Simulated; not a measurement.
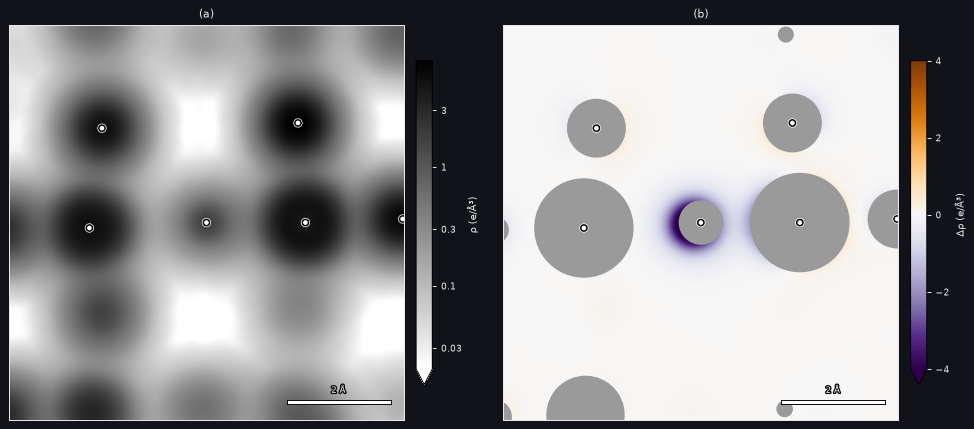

A point defect in Nb2O5, in a 42-site supercell (relaxed): (a) valence pseudo-density and (b) its difference from the perfect crystal, on a plane through the defect site (centre) and two of its neighbours; periodic copies of the defect may show near the edges. Circles mark nuclei; grey discs cover the cores in (b).

Host space group C2/m; k mesh 2×2×1, Gaussian smearing of 0.05 eV; spin-polarised. The host cell comes from a database of computed structures, not from a measurement. Periodic copies of the defect are only 7.8 Å apart, so its states may overlap. The defect started at one place with small seeded moments; other sites and spin states weren't tried.

Theory: DFT PBE, scalar-relativistic, plane waves, PAW.

Which defect is it: an oxygen vacancy, interstitial Li or H on an oxygen site?

Answer. H on an oxygen site: the site holds an atom whose density differs from that of its host twins. Counted by group (filled d shells left out), the cell holds 5 valence electrons fewer than the perfect one, and no moment. The electron count is odd, yet no moment remains: both spins share partly filled bands (by smearing, or filled at some k-points only), which isn't shown to be the ground state.

Run times: 3.9 min (neutral defect) and 16 s (perfect supercell), on 4 threads of Arm Neoverse N1, with other jobs on the host.
